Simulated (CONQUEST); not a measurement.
# ZnO: 7 runs along one coordinate

System: ZnO (P6₃mc, 8 atoms in the cell).
Method: Kohn-Sham DFT of a periodic cell, PBE, PseudoDojo NC PBE, no spin polarisation (CONQUEST 1.3).

The 7 runs differ only in the geometry, by an even scaling of the cell at fixed fractional positions. The structure derives from an entry of the Crystallography Open Database.

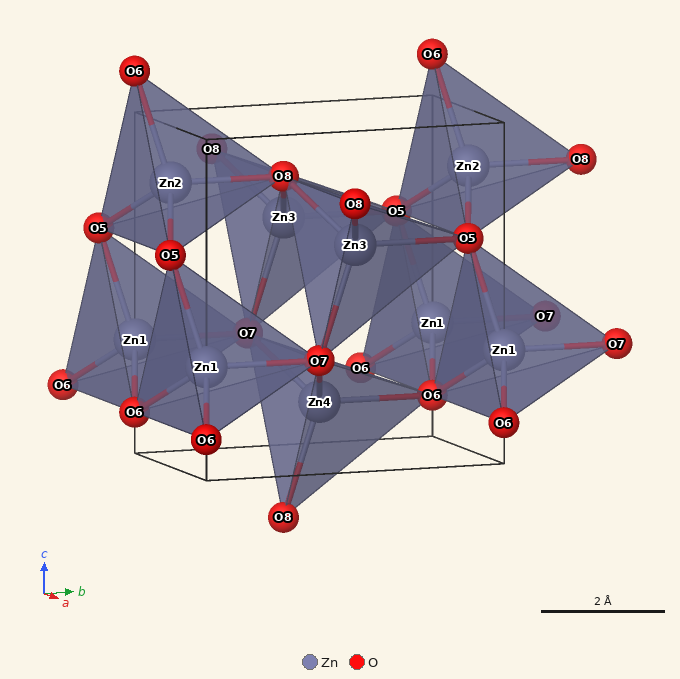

Figure 1. The structure of run 4 (polyhedral view of the cell of the calculation, seen slightly off an axis; polyhedra are completed across the faces of the cell; atoms are numbered from 1 in the order of the input).

### Input of run 4
```
IO.Title ZnO
IO.Coordinates coords.dat
IO.FractionalAtomicCoords T
IO.Iprint 2
IO.Iprint_init 1
General.NumberOfSpecies 2
General.PseudopotentialType hamann
AtomMove.TypeOfRun static
AtomMove.FullStress T
Grid.PointsAlongX 36
Grid.PointsAlongY 60
Grid.PointsAlongZ 60
DM.SolutionMethod diagon
Diag.MPMesh T
Diag.GammaCentred T
Diag.MPMeshX 8
Diag.MPMeshY 5
Diag.MPMeshZ 5
Diag.kT 0.00183747
minE.SCTolerance 1e-6
SC.MaxIters 100
IO.AtomChargeOutput T
%block ChemicalSpeciesLabel
1 65.390 Zn
2 16.000 O
%endblock
```

Command:
```bash
Conquest
```

Lattice vectors (Å) and fractional positions of run 4:
```
   3.249308    0.000000    0.000000
   0.000000    5.205709    0.000000
   0.000000    0.000000    5.627967
Zn  0.000000  0.000000  0.333333
Zn  0.500000  0.000000  0.833333
Zn  0.000000  0.500000  0.666667
Zn  0.500000  0.500000  0.166667
O   0.000000  0.879010  0.666667
O   0.500000  0.879010  0.166667
O   0.000000  0.379010  0.333333
O   0.500000  0.379010  0.833333
```

Run 2 has the same physical settings and fractional positions; its lattice vectors (Å) are:
```
   3.205393    0.000000    0.000000
   0.000000    5.135353    0.000000
   0.000000    0.000000    5.551904
```

### Results, with one run withheld

| run | volume per atom (Å³) | free energy per atom, from the lowest run given (meV) | pressure (GPa) | gap on the mesh (eV) |
| --- | --- | --- | --- | --- |
| 1 | 11.186 | 30.09 | 12.69 | 0.88 |
| 2 | 11.424 | ? | ? | ? |
| 3 | 11.662 | 4.49 | 4.69 | 0.78 |
| 4 | 11.900 | 0.00 | 1.39 | 0.74 |
| 5 | 12.138 | 0.41 | −1.87 | 0.69 |
| 6 | 12.376 | 5.18 | −4.53 | 0.64 |
| 7 | 12.614 | 13.61 | −6.83 | 0.59 |

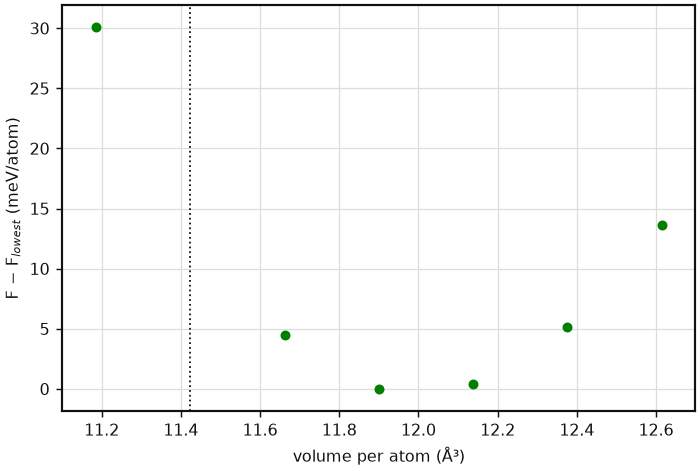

Figure 2. Free energy per atom of the runs given; the dotted line marks run 2.

Fit the runs given and predict run 2.

A cubic polynomial in V^(−2/3) (the Birch–Murnaghan form), fitted to the 6 runs given, misses them by at most 0.06 meV per atom. With x = V^(−2/3) − 0.19117 Å⁻², it reads F = −0.30134 + 255.44 x + 3.6053e+05 x² + 7.0773e+05 x³ (meV per atom). At run 2 it gives 14.25 meV per atom, and the run itself gives 14.31. The slope of the fit gives a pressure −dF/dV of 8.55 GPa there, and the run prints 8.61 GPa. The two needn't agree exactly: the fit is approximate, and the printed stress carries an error of its own. The fit has its minimum at 11.997 Å³ per atom, where V d²F/dV² gives 156 GPa. Cell shape and fractional positions are held, so this is the stiffness under even scaling; the relaxed bulk modulus wasn't computed. The gap on the mesh goes, without turning, from 0.88 eV in run 1 to 0.59 eV in run 7; run 2 has 0.83 eV. These are gaps of this functional on this mesh, which can miss the band edges; they aren't the measured gap.

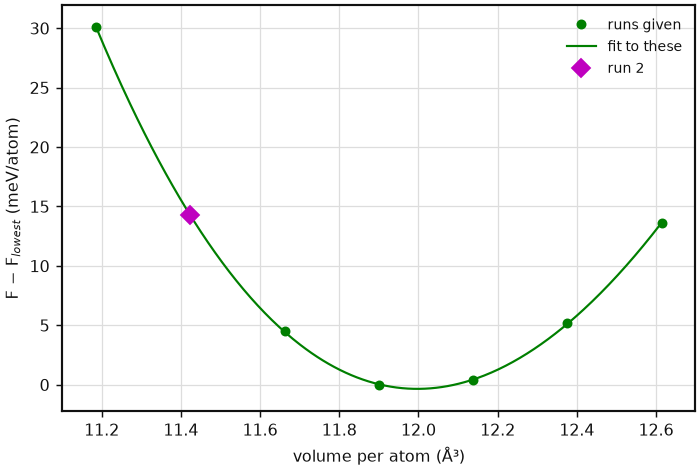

Figure 3. The fit and the withheld run.

### Some lines of the output (run 2)
```
[...]
          DFT Total Energy                 :      -902.144932185765811 Ha
          Free Energy (E-TS)               :      -902.222940283236767 Ha
          DFT Total Energy                 :      -902.221698760673007 Ha
          Free Energy (E-TS)               :      -902.222219667491117 Ha
          DFT Total Energy                 :      -902.222178681495734 Ha
          Free Energy (E-TS)               :      -902.222200332206739 Ha
          DFT Total Energy                 :      -902.222199308086829 Ha
          Free Energy (E-TS)               :      -902.222200121969308 Ha
          DFT Total Energy                 :      -902.222199986735973 Ha
          Free Energy (E-TS)               :      -902.222200112953715 Ha
          DFT Total Energy                 :      -902.222199991116554 Ha
      | Free Energy as E-TS      =      -902.222200112953715 Ha
      |* DFT total energy        =      -902.222199991116554 Ha
    force: Average pressure:      8.61014007 GPa
```

Notes: Points of doubt noted for this run: small atomic basis. With a small basis of atomic orbitals these values can differ much from converged plane-wave results.

Time and hardware: 7 timed runs behind this (PBE equation of state) needed 73 to 83 s of wall time each (median 78 s), on one thread of Intel Xeon Platinum 8488C (Sapphire Rapids). The hosts were shared, so the times are rough.
